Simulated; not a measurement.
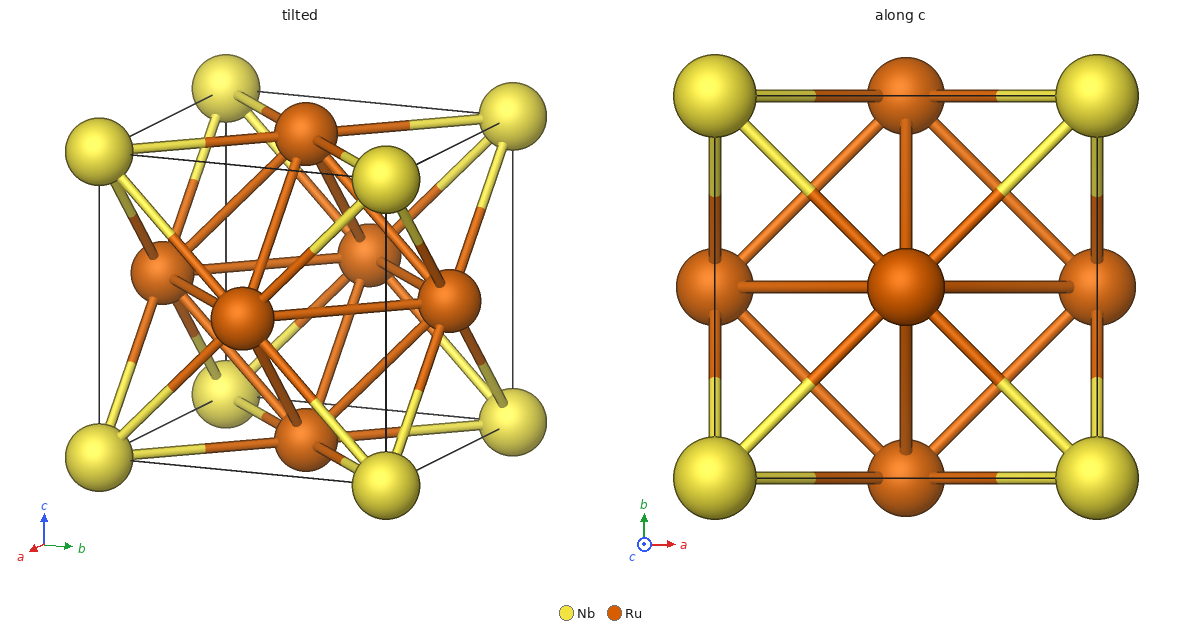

The image is a ball-and-stick drawing of a crystal, viewed slightly off an axis and along the c axis. The conventional unit cell is outlined; an atom on or near a face, edge or corner is repeated at each equivalent position. Cell: a = 3.85 Å, b = 3.85 Å, c = 3.85 Å, α = 90.00°, β = 90.00°, γ = 90.00°.

The initial geometry was a structure as deposited in the Crystallography Open Database. Earlier steps of the study, as a rule a relaxation of our own, may have changed the cell and positions, so they can lie some per cent off the listed ones. A calculation with the program used it as input.

Caption:

The structure is one of NbRu$_{3}$. The structure has Pm-3m (No. 221) symmetry and a primitive cubic lattice. Its structure type: Cu₃Au (L1₂) type. With Z = 1, the cell contains 1 Nb, 3 Ru. Nb bonds to twelve Ru in a cuboctahedral arrangement at about 2.7 Å. Each Ru has eight Ru and four Nb in a cuboctahedral arrangement (about 2.7 Å to Ru, 2.7 Å to Nb). The bonds build a three-dimensional framework.

Level of theory and settings: DFT PBEsol, scalar-relativistic, plane waves, PAW, a 420 eV plane-wave basis, 12×12×12 k-points, Gaussian smearing of 0.1 eV, no spin polarisation.

Is it conducting or gapped at this level?

No gap: in this calculation bands cross the Fermi level.

How are the electrons shared out in a Bader analysis?

Nb +1.24 e; Ru -0.41 e.

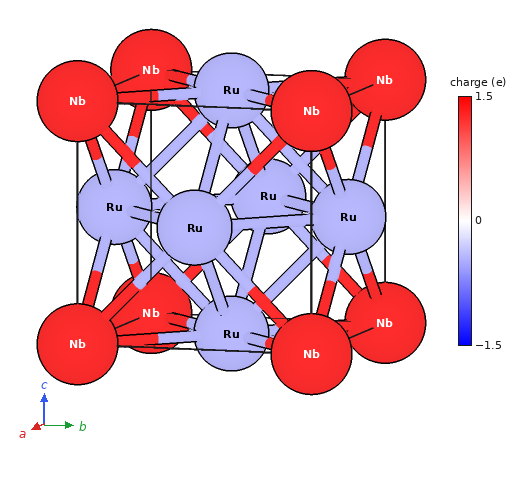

The atoms coloured by those charges. The run's cell of 4 atoms is drawn.

Do the forces and the stress vanish for this geometry?

Yes. All forces vanish to within 0.01 eV/Å. The pressure is 0.0 GPa, close to zero.

Cost: the PBEsol single point behind this (4 atoms in its input) took 46 s of wall time on one thread of Arm Neoverse V2, with a peak memory of 0.53 GiB. Launch command: `dft run input.yaml --threads 1 --pin off --max-ram 2560MiB --backend cpu --events-out ev --progress --plain --runs-dir out`. The host was shared, so the time is rough. The program was a development build.
